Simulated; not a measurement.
System: Al₂O₃.

```yaml
crystal:
  lattice:
    - [0.00000, 5.46787, 0.00000]
    - [-4.81718, 2.73394, 0.00000]
    - [0.00000, 0.00000, 9.77858]
  atoms:
    - { symbol: Al, position: [0.67106, 0.33537, 0.46553] }
    - { symbol: Al, position: [0.67106, 0.33537, 0.96553] }
    - { symbol: Al, position: [0.00643, 0.66463, 0.46553] }
    - { symbol: Al, position: [0.00643, 0.66463, 0.96553] }
    - { symbol: Al, position: [0.99357, 0.33537, 0.21553] }
    - { symbol: Al, position: [0.99357, 0.33537, 0.71553] }
    - { symbol: Al, position: [0.32894, 0.66463, 0.21553] }
    - { symbol: Al, position: [0.32894, 0.66463, 0.71553] }
    - { symbol: O, position: [0.21932, 0.00000, 0.24616] }
    - { symbol: O, position: [0.21932, 0.00000, 0.74616] }
    - { symbol: O, position: [0.65931, 0.44211, 0.29332] }
    - { symbol: O, position: [0.65931, 0.44211, 0.79332] }
    - { symbol: O, position: [0.10141, 0.55789, 0.29332] }
    - { symbol: O, position: [0.10141, 0.55789, 0.79332] }
    - { symbol: O, position: [0.89859, 0.44211, 0.04332] }
    - { symbol: O, position: [0.89859, 0.44211, 0.54332] }
    - { symbol: O, position: [0.34069, 0.55789, 0.04332] }
    - { symbol: O, position: [0.34069, 0.55789, 0.54332] }
    - { symbol: O, position: [0.78068, 0.00000, 0.49616] }
    - { symbol: O, position: [0.78068, 0.00000, 0.99616] }
```

Space group Cmc2₁; a cell that goes back to a database of computed crystals (as listed there, or changed since), not necessarily the ambient phase.

Method: DFT LDA, scalar-relativistic, plane waves, PAW.

Predict the valence pseudo-density and electron localisation function between the atoms.

Al–O (1.78 Å): ρ is about 0.76 e/Å³ halfway; the ELF peaks at about 0.85 in the valence shell of O, 0.6 Å from its nucleus, and is about 0.85 at the midpoint.

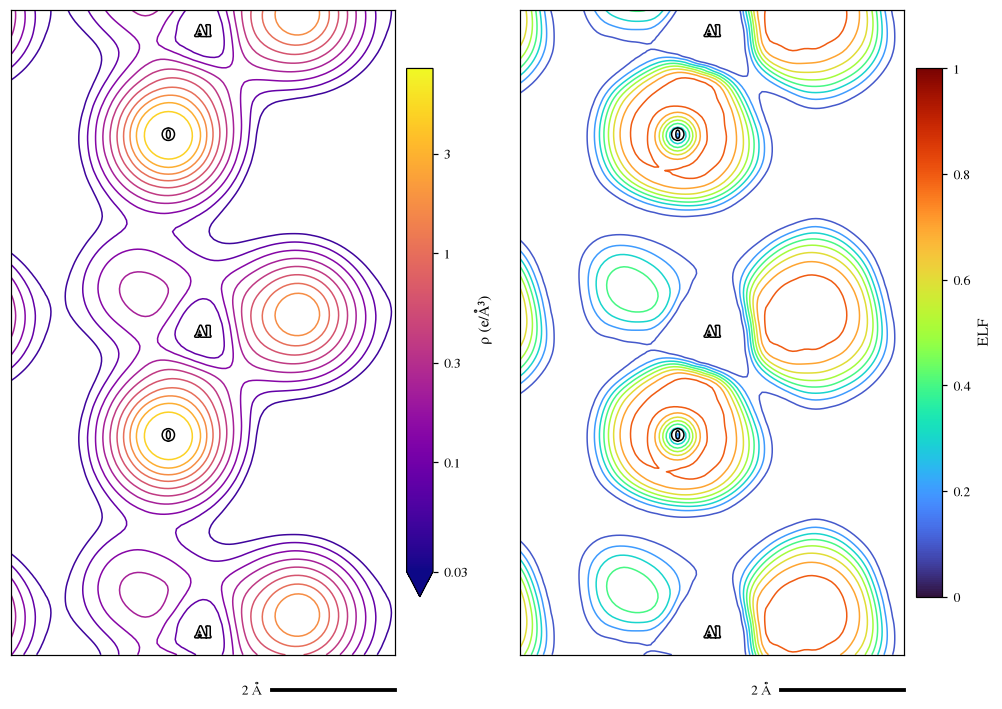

Computed valence pseudo-density and electron localisation function on the (100) plane of the calculation cell, in this order. Atoms just off the plane (O, 0.5 Å away) can leave unmarked features too.

In a PAW calculation such maps are meaningful between the atoms, not at the nuclei.

Timing: the LDA single point behind this (20 atoms in its input) needed 31 s of wall time on 2 threads of Intel Xeon at 2.5 GHz (Skylake/Cascade Lake), with a peak memory of 0.64 GiB. The command was `dft run input.yaml --threads 2 --pin off --max-ram 5120MiB --backend cpu --events-out ev --progress --plain --runs-dir out`. The host was shared with other jobs. The program was a development build.
